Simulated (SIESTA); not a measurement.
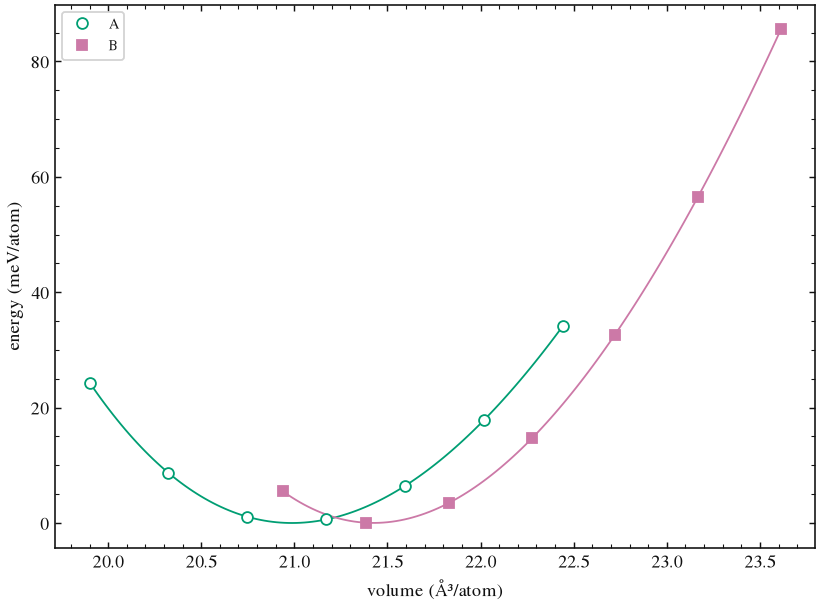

The figure compares two calculations of the energy against volume, each curve from its own zero. The first is for TePt, space group P6_3/mmc (No. 194).

The cell holds 4 atoms.

Method: DFT in numerical atomic orbitals with pseudopotentials, no spin polarisation; energies at scaled volumes of the given cell, shape and fractions fixed, counted from the fit's minimum, third-order Birch-Murnaghan fit (SIESTA 5.4.2). Level: LDA.

k mesh 7×7×5; occupations Fermi–Dirac; smearing width 0.05 eV; potentials PseudoDojo 0.4 standard, converted to PSML, two zetas on semicore shells; program settings basis DZP, mesh cutoff 800 Ry.

In the second, Pt is replaced by Pd on all its sites, which gives TePd in the same structure.

Q: Which of A and B is the second calculation, and what did the change do?

A: A. The equilibrium volume falls from 21.43 to 20.99 Å³/atom (−2.1 %) and the bulk modulus falls from 151 to 124 GPa (−18 %).

For TePt, limits of the calculation: mulliken charges of long orbitals; short basis over semicore shells; spin-orbit coupling left out, heavy elements; the atomic fractions, and in a volume scan the shape, are frozen while scaling, which makes layered, chain and framework solids too stiff.

For TePd, limits of the calculation: mulliken charges of long orbitals; the atomic fractions, and in a volume scan the shape, are frozen while scaling, which makes layered, chain and framework solids too stiff.

V0 and the bulk modulus come from third-order Birch–Murnaghan fits.

Timing: of two timed runs behind this (LDA equation of state; inputs of 4 atoms), the shorter needed 7.4 min of wall time and the longer 30 min, on one thread of Arm Neoverse V1 or Intel Xeon at 2.5 GHz (Skylake/Cascade Lake). The hosts were shared with other jobs, which can slow a run.
